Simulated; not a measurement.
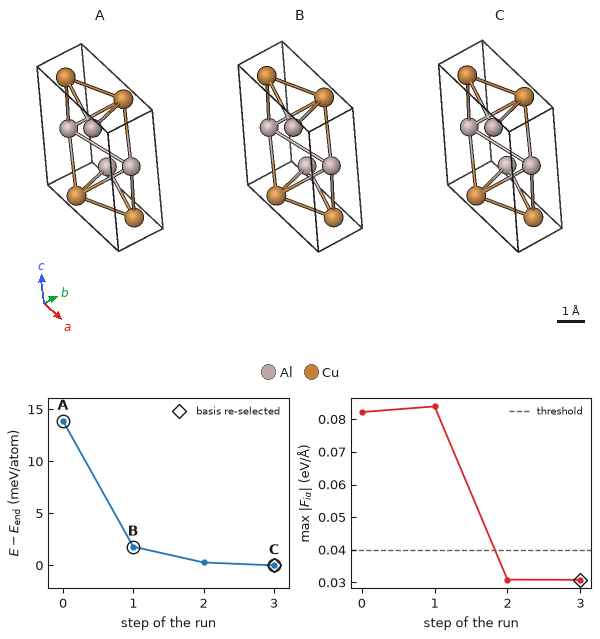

Frames of a relaxation of crystalline Al₂Cu (built on the database_140 type) (coarse preliminary run), marked on the history of the run. Style: ball-and-stick. Shown: the cell of the calculation, slightly off an axis.

Case: structure listed in a database for this formula (I4/mcm, No. 140).

Level of theory: DFT PBE, scalar-relativistic, plane waves, PAW.

The input:
```yaml
crystal:
  lattice:
    - [-2.9988978291, 2.9988978291, 2.3927372905]
    - [2.9988978291, -2.9988978291, 2.3927372905]
    - [2.9988978291, 2.9988978291, -2.3927372905]
  atoms:
    - { symbol: Al, position: [0.84139308, 0.65860692, 0.5] }
    - { symbol: Al, position: [0.65860692, 0.15860692, 0.81721383] }
    - { symbol: Al, position: [0.34139308, 0.84139308, 0.18278617] }
    - { symbol: Al, position: [0.15860692, 0.34139308, 0.5] }
    - { symbol: Cu, position: [0.25, 0.25, 0.0] }
    - { symbol: Cu, position: [0.75, 0.75, 0.0] }
basis:
  ecutwfc: 420
kpoints:
  mp_grid: { grid: [4, 4, 4] }
hamiltonian:
  xc: pbe
scf:
  occupations: { method: gaussian, width: 0.1 }
  lower_state_search: "off"
output:
  forces: true
  stress: true
  eigenvalues: true
relax:
  adjacent_minimum: "off"
  f_tol: 0.04
  max_steps: 70
  cell: { stress_tol: 0.4 }
```

Command:
```bash
dft run input.yaml --threads 1 --pin off --max-ram 2560MiB --backend cpu --events-out ev --progress --plain --runs-dir out
```

Describe the path.

Answer. Over 2 accepted moves (3 points after the start) the energy falls by 13.9 meV per atom. Largest force component: 0.082 eV/Å at the start, 0.031 eV/Å at the end. The pressure goes from 4.22 to 0.15 GPa. The SCF was repeated once at an unchanged geometry on a basis and grid sized afresh for the cell, which shifted the energy by 0.3 meV per atom at most. The largest moves relative to the cell, 0.017 Å, are those of Al1, Al2, Al3 and Al4. Al3 goes along [1 1 2]. Cu stays in place. Cell: a = b = c 4.869 → 4.949 Å (+1.6 %), α 104.0° → 103.3°, β 104.0° → 103.3°, γ 121.1° → 122.7°. Volume +4.0 %. Near-neighbour distances that change, for instance: Al1–Cu5 2.555 → 2.604 Å, Al1–Al4 2.691 → 2.721 Å, Al1–Al4 (another image) 2.851 → 2.874 Å, Cu5–Cu6 2.393 → 2.372 Å. The space group stays I4/mcm (No. 140). Energy changes below include the shifts from bases selected anew. From step 0 to 1: volume +2.9 %, energy −12.1 meV per atom. From step 1 to 3: volume +1.0 %, energy −1.8 meV per atom.

```tsv
step	E − E(0), meV/atom	largest force component, eV/Å	pressure, GPa	volume, Å³/atom	note
0	0.00	0.0822	4.22	14.346	
1	-12.10	0.0839	1.14	14.767	
2	-13.62	0.0309	0.13	14.918	
3	-13.90	0.0308	0.15	14.918	same geometry, new basis
```

The PBE cell relaxation behind this (6 atoms in its input) took 6.8 s on one thread of Intel Xeon 6975P-C (Granite Rapids), with a peak memory of 0.43 GiB. The host was shared, and the program was a development build.
